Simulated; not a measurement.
**Ir (Fm-3m): relaxation of cell and ions**

What cell does Ir (Fm-3m) relax to? Aim: a relaxation of cell and ions, for Ir (Fm-3m), run from a script.

The COD entry's cell or inner coordinates are ideal or old and differ from later refinements, so a difference from it is no clean test against experiment.

Computed with an electronic-structure code, driven from Python. Level of theory: DFT PBE+D3(BJ), plane waves, norm-conserving potentials.

**What is known from experiment.**

Iridium (fcc metal, Fm-3m): electronic spectra and dielectric response

Iridium is a face-centred cubic metal held together largely by a broad, partly filled 5d band that crosses the Fermi level, so its low-energy optical response joins free-carrier and interband parts. Reflectivity of a sputtered polycrystalline film on oxidised silicon at room temperature, analysed by Kramers–Kronig transformation and Drude–Lorentz fitting, gives a bound-charge dielectric constant at zero frequency of 48 ± 10 [3]. This excludes the Drude term and corresponds to the interband part of a calculated response. Because the crystal is cubic, the film gives the same optical information as a single crystal [3]. The interband absorption peaks include those at 1.0, 1.9, 3.1 and 4.2 eV; they are assigned to transitions from occupied to empty 5d bands with the help of a calculated density of states [3].

Valence-band photoemission on iridium powder places the d-band centre at −3.99 eV relative to the Fermi level [4]. The spectrum samples occupied states only, so a centre taken over the whole d band would lie higher.

The empty 5d states appear at the L₃ edge. The fitted white-line maximum of a powder at room temperature is at 11218.1 ± 0.1 eV [1], while the first derivative for a metal foil gives a threshold of 11215.8 eV [2]. The two mark different points of the edge and need not coincide.

For the metallic component of the 4f₇/₂ and 4f₅/₂ core levels, photoemission gives about 61.0 and 64.0 eV in an anodised Ir(Ni) film on glassy carbon [5], and 60.8 and 63.8 eV in a partly oxidised film grown by atomic layer deposition on NiO/Ni/ZrO₂/n-Si [6]. The spin-orbit splitting is 3.0 eV in both.

Sources

[1] "Spin-Orbit Coupling in Iridium-Based 5d Compounds Probed by X-ray Absorption Spectroscopy" (2012, arXiv:1205.6540)
[2] "Iridium Single Atoms to Nanoparticles: Nurturing the Local Synergy with Cobalt‐Oxide Supported Palladium Nanoparticles for Oxygen Reduction Reaction" (2024, doi:10.1002/advs.202404076)
[3] "Dielectric constants of Ir, Ru, Pt, and IrO2: Contributions from bound charges" (2006, arXiv:cond-mat/0607027)
[4] "Sub-10-nm-sized Au@AuxIr1−x metal-core/alloy-shell nanoparticles as highly durable catalysts for acidic water splitting" (2024, doi:10.1093/nsr/nwae056)
[5] "Oxygen Evolution Reaction at IrO2/Ir(Ni) Film Electrodes Prepared by Galvanic Replacement and Anodization: Effect of Precursor Ni Film Thickness" (2019, doi:10.3390/molecules24112095)
[6] "Atomically dispersed iridium catalysts on silicon photoanode for efficient photoelectrochemical water splitting" (2023, doi:10.1038/s41467-023-36335-0)

The runs below aren't set against these values.

## Step 1: Starting point

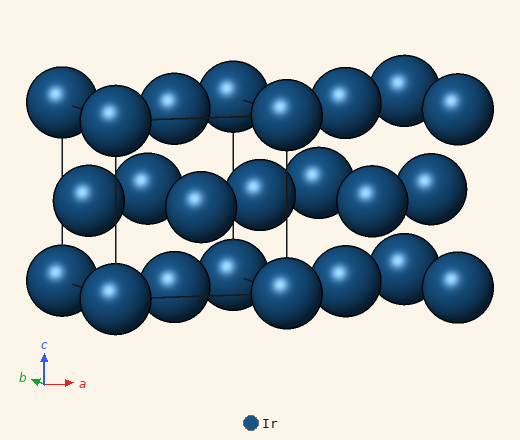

The structure that the script starts from, seen slightly off an axis (iridium blue). 2×1×1 cells are drawn. The cell is the conventional one. Atoms on cell faces are repeated.

No structure file is read: the coordinates are typed or built in the script.

## Step 2: Script

Input file ir.py:

```python
"""Variable-cell relaxation of Ir."""

import dft as az
from ase import Atoms
from ase.neighborlist import neighbor_list
import matplotlib.pyplot as plt
import numpy as np
from pymatgen.core import Lattice, Structure
from pymatgen.io.ase import AseAtomsAdaptor

VDW = "d3bj"
K_LENGTH = 27
OCCUPATIONS = "Marzari-Vanderbilt"
SMEARING_WIDTH = 0.15
FMAX = 0.01

def edges_and_angles(cell):
    cell = np.asarray(cell)
    a, b, c = np.linalg.norm(cell, axis=1)
    cosines = cell[1] @ cell[2] / (b * c), cell[0] @ cell[2] / (a * c), cell[0] @ cell[1] / (a * b)
    return (a, b, c, *np.degrees(np.arccos(cosines)))

pmg_structure = Structure(
    Lattice([(0.0, 1.9156, 1.9156), (1.9156, 0.0, 1.9156), (1.9156, 1.9156, 0.0)]),
    ["Ir"],
    [
        (0.0, 0.0, 0.0),
    ],
)
ir = az.Crystal.from_ase(AseAtomsAdaptor.get_atoms(pmg_structure))

# only the volume may change
calc = (
    ir.calculation()
    .functional(az.Functional.PBE, dispersion=VDW)
    .pseudopotentials("nc")
    .kpoints(length=K_LENGTH)
    .occupations(OCCUPATIONS, width=SMEARING_WIDTH)
    .mixing("msr1", preconditioner="local_kerker")
    .relax(force_tolerance=FMAX, max_displacement=0.3, fix_cell=["shape"], stress_tolerance=0.05)
)
steps = []


def collect(event):
    if event["event"] == "relax_step":
        steps.append(event["data"])


done = calc.session().plan().execute(on_event=collect)
summary = done.report
print("step   energy (eV)     max comp. (eV/A)   P (GPa)  SCF")
for s in steps:
    print(f"{s['step']:4d} {s['lagrangian_ev']:15.5f} {s['allowed_force_max_ev_ang']:12.4f} {s['pressure_gpa']:10.3f} {s['n_scf']:5d}")

first, last = steps[0], steps[-1]
symbols = [site.symbol for site in done.lattice.sites]
print(f"energy gained {first['lagrangian_ev'] - last['lagrangian_ev']:.4f} eV in {len(steps) - 1} steps")
for label, vectors in (("before", first["cell_ang"]), ("after", done.lattice.cell_ang)):
    print(label, "a b c (A) {:.4f} {:.4f} {:.4f}  angles {:.2f} {:.2f} {:.2f}".format(*edges_and_angles(vectors)), f" V = {abs(np.linalg.det(vectors)):.3f} A^3")
print("final stress xx yy zz (GPa, compression positive):", np.round(np.diag(summary["stress_gpa"]), 3) + 0.0)

print("relaxed fractional positions")
for site in done.lattice.sites:
    print(f"  {site.symbol:2s}", " ".join(f"{v % 1:8.5f}" for v in np.round(site.position_frac, 5)))

fig, (top, bottom) = plt.subplots(2, 1, sharex=True, figsize=(4.5, 4))
top.plot([s["lagrangian_ev"] - last["lagrangian_ev"] for s in steps], "o-")
top.set_ylabel("E - E(final) (eV)")
bottom.semilogy([max(s["allowed_force_max_ev_ang"], 1e-6) for s in steps], "s-")
bottom.set(xlabel="step", ylabel="largest force (eV/A)")
fig.tight_layout()
fig.savefig("relax.png", dpi=100)

final = Atoms(symbols, positions=last["positions_ang"], cell=done.lattice.cell_ang, pbc=True)
i, j, d = neighbor_list("ijd", final, 4.5)
print("neighbours within 1.2 times the shortest distance of each atom (A)")
for atom in range(len(final)):
    near = [m for m in np.argsort(d) if i[m] == atom]
    shell = [m for m in near if d[m] < 1.2 * d[near[0]]]
    print(f"{symbols[atom]}{atom} ({len(shell)}):", ", ".join(f"{symbols[j[m]]} {d[m]:.3f}" for m in shell))

print(f"free energy      {summary['free_energy_ev']:.5f} eV")
print(f"per atom         {summary['free_energy_ev'] / len(done.lattice.sites):.5f} eV")
print(f"SCF iterations   {summary['n_iterations']}  (converged: {summary['converged']})")
```

## Step 3: What the engine is handed

The engine receives this input:

```yaml
crystal:
  lattice:
    - [0.0, 1.9156, 1.9156]
    - [1.9156, 0.0, 1.9156]
    - [1.9156, 1.9156, 0.0]
  atoms:
    - { symbol: Ir, position: [0.0, 0.0, 0.0] }
kpoints:
  mp_grid:
    grid: [12, 12, 12]
hamiltonian:
  xc: pbe
  dispersion: d3bj
  pseudopotentials:
    kind: nc
scf:
  mixing:
    algorithm: msr1
    preconditioner: local_kerker
  occupations:
    method: cold
    width: 0.15
relax:
  f_tol: 0.01
  max_displacement: 0.3
  cell:
    stress_tol: 0.05
    fix: [shape]
```

## Step 4: Launch

On the command line:

```sh
python ir.py
```

Standard output:

```text
DeckWarning: basis.ecutwfc = 925.187132 eV, auto-derived from the records' recommended cutoffs: set by Ir (normal level)
step   energy (eV)     max comp. (eV/A)   P (GPa)  SCF
   1     -3592.92192       0.0000      2.533     6
   2     -3592.92035       0.0000     -4.242     4
   3     -3592.92262       0.0000     -0.058     5
   4     -3592.92262       0.0000     -0.001     2
   5     -3592.92265       0.0000      0.005     3
energy gained 0.0007 eV in 4 steps
before a b c (A) 2.7091 2.7091 2.7091  angles 60.00 60.00 60.00  V = 14.059 A^3
after a b c (A) 2.7151 2.7151 2.7151  angles 60.00 60.00 60.00  V = 14.152 A^3
final stress xx yy zz (GPa, compression positive): [0.005 0.005 0.005]
relaxed fractional positions
  Ir  0.00000  0.00000  0.00000
neighbours within 1.2 times the shortest distance of each atom (A)
Ir0 (12): Ir 2.715, Ir 2.715, Ir 2.715, Ir 2.715, Ir 2.715, Ir 2.715, Ir 2.715, Ir 2.715, Ir 2.715, Ir 2.715, Ir 2.715, Ir 2.715
free energy      -3592.92265 eV
per atom         -3592.92265 eV
SCF iterations   3  (converged: True)
```

(Warnings from the package without file and line.)

Run time: 10 s. Hardware: 1 thread of Arm Neoverse V1, shared host; peak memory 0.43 GiB.

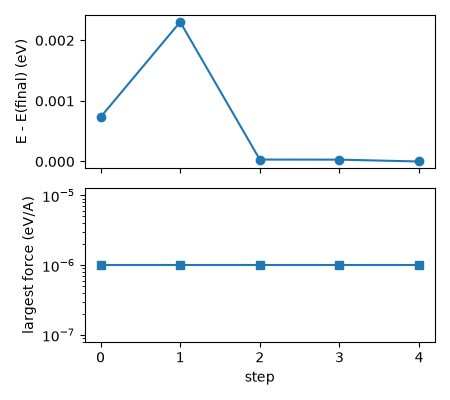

relax.png, as the script drew it.

## Step 5: Size and end state of the run

From the engine's report, whether the script printed it or not:

```csv
item,value
SCF cycles in all,20
k-points solved,72
plane waves,893
bands,13
valence electrons,17
free energy (eV),-3592.92265
Fermi level (eV),25.983
pressure (GPa; positive when compressed),0.00
```

## Step 6: How the relaxation went

The steps of the relaxation:

| step | E - E(step 1) (eV/cell) | largest force component (eV/Å) | pressure (GPa) | volume (Å³) |
| --- | --- | --- | --- | --- |
| 1 | 0.0000 | 0.0000 | 2.53 | 14.06 |
| 2 | 0.0016 | 0.0000 | -4.24 | 14.32 |
| 3 | -0.0007 | 0.0000 | -0.06 | 14.15 |
| 4 | -0.0007 | 0.0000 | 0.00 | 14.15 |
| 5 | -0.0007 | 0.0000 | 0.00 | 14.15 |

Step 1 is the start. Step 5 repeats the geometry before it on a plane-wave basis chosen anew for that cell, so its energy need not be comparable with the rows above. Step 2 was tried and not accepted.

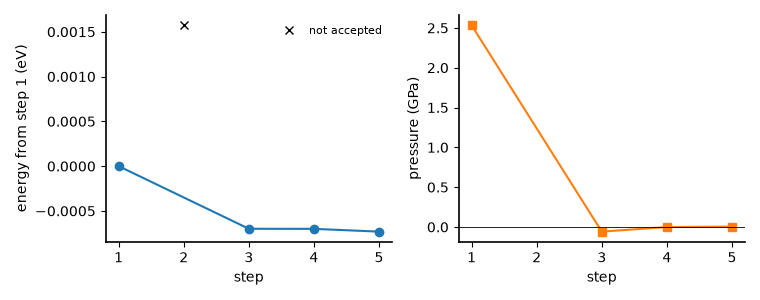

Energy and pressure along the relaxation.

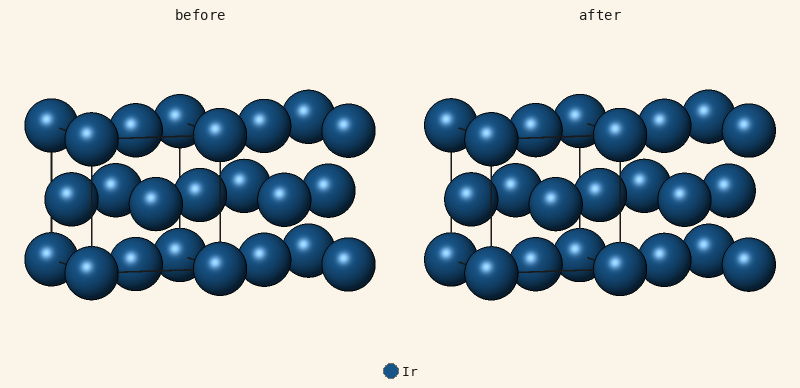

Before and after, at one scale. The change is too small to see at this scale.

Lengths and angles in the start's conventional setting:

|  | before | after | change |
| --- | --- | --- | --- |
| a (Å) | 3.831 | 3.840 | +0.2 % |
| b (Å) | 3.831 | 3.840 | +0.2 % |
| c (Å) | 3.831 | 3.840 | +0.2 % |
| volume (Å³/atom) | 14.06 | 14.15 | +0.7 % |
| shortest distance (Å) | 2.709 | 2.715 | +0.2 % |
| space group (0.01 Å) | Fm-3m | Fm-3m | same |

Forces and stress were held to the start's 48 operations: a distortion of lower symmetry was not tested.

## Step 7: Outcome

| quantity | value |
| --- | --- |
| free energy | -3592.9226 eV |
| moves of the relaxation | 2 |
| energy gained (ahead of the last change of basis) | 0.7 meV/atom |
| last largest force component | 0.0000 eV/Å |
| relaxed conventional cell | a = 3.840 Å, b = 3.840 Å, c = 3.840 Å, α = 90.00°, β = 90.00°, γ = 90.00° |
| space group at the end | Fm-3m |

**Reading.** The volume grew by 0.7 % over 2 moves, and the space group stayed Fm-3m. Caveats:
- The mesh is modest for a metal, so energies can be off by several to tens of meV an atom and pressures by half a GPa or more; differences at equal mesh fare better.
- Energies along a relaxation are free energies. Rows at an unchanged volume are solved on a plane-wave basis chosen afresh for that cell, so the energy jumps there and such rows are no steps of the walk.
- Edges and angles that the script prints are those of the cell as typed, here a primitive one.
- Of the deposited cell: the entry's cell lengths or inner coordinates differ somewhat from later room-temperature determinations.
- Spin-orbit coupling, which matters for elements this heavy, is left out.
